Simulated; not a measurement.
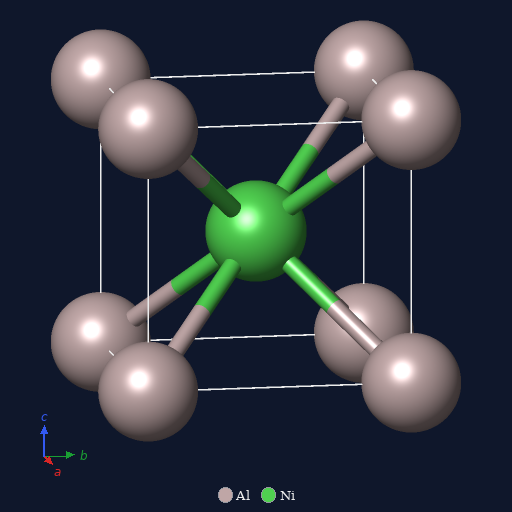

System: AlNi, space group Pm-3m (No. 221). The picture shows the cell.

Starting cell:
```
CELL_PARAMETERS angstrom
2.86217 0.00000 0.00000
0.00000 2.86217 0.00000
0.00000 0.00000 2.86217
ATOMIC_POSITIONS crystal
Al 0.00000 0.00000 0.00000
Ni 0.50000 0.50000 0.50000
```

How it was computed, with an electronic-structure code: biaxial strain in the xy plane and strain along z of a crystal, fractional coordinates fixed, by plane-wave density functional theory with PAW datasets, free energies less that of the undisturbed cell. Level: PBEsol, no spin polarisation.

```tsv
setting	value
wave cutoff	420 eV
k mesh	20×20×20
occupations	Gaussian
smearing width	0.15 eV
k shift	(0, 0, 0) (mesh steps)
start	relaxed
```

Predict the map of the energy change over strain zz and strain xx = yy. The grid: strain zz −0.05, −0.025, 0, 0.025, 0.05 ; strain xx = yy −0.05, −0.025, 0, 0.025, 0.05.

At the origin the energy is lower than all eight neighbouring grid points, so a minimum lies at or close to the given structure. The energy change is least, 0 meV/atom, at strain zz of 0 and strain xx = yy of 0, and largest, 169 meV/atom, at strain zz of −0.05 and strain xx = yy of −0.05. Near the origin the softest direction lies along strain zz, turned by about 24° so that strain xx = yy takes the opposite sign; the curvature across the valley is 9.7 times that along it.

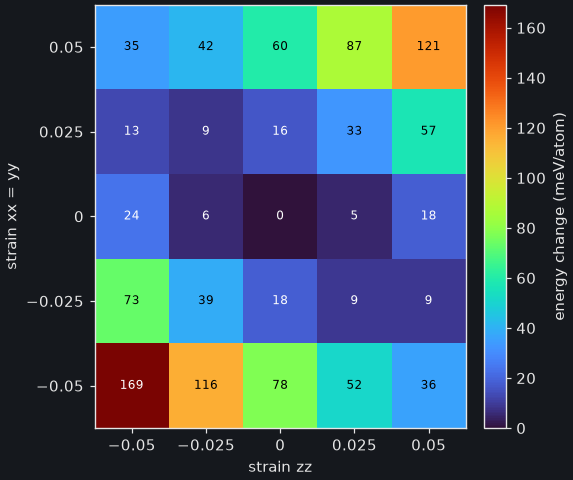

Keep in mind: no spin polarisation, a magnetic state may lie lower.

Cost: 25 of the runs behind this (PBEsol single point; inputs of 2 atoms) took 2 to 7.9 s of wall time each (median 5 s), on 2 threads of Arm Neoverse V2. Launch command: `dft run input.yaml --threads 2 --pin off --max-ram 5120MiB --backend cpu --events-out ev --progress --plain --runs-dir out`. The hosts were shared, so the times are rough. The program was a development build.
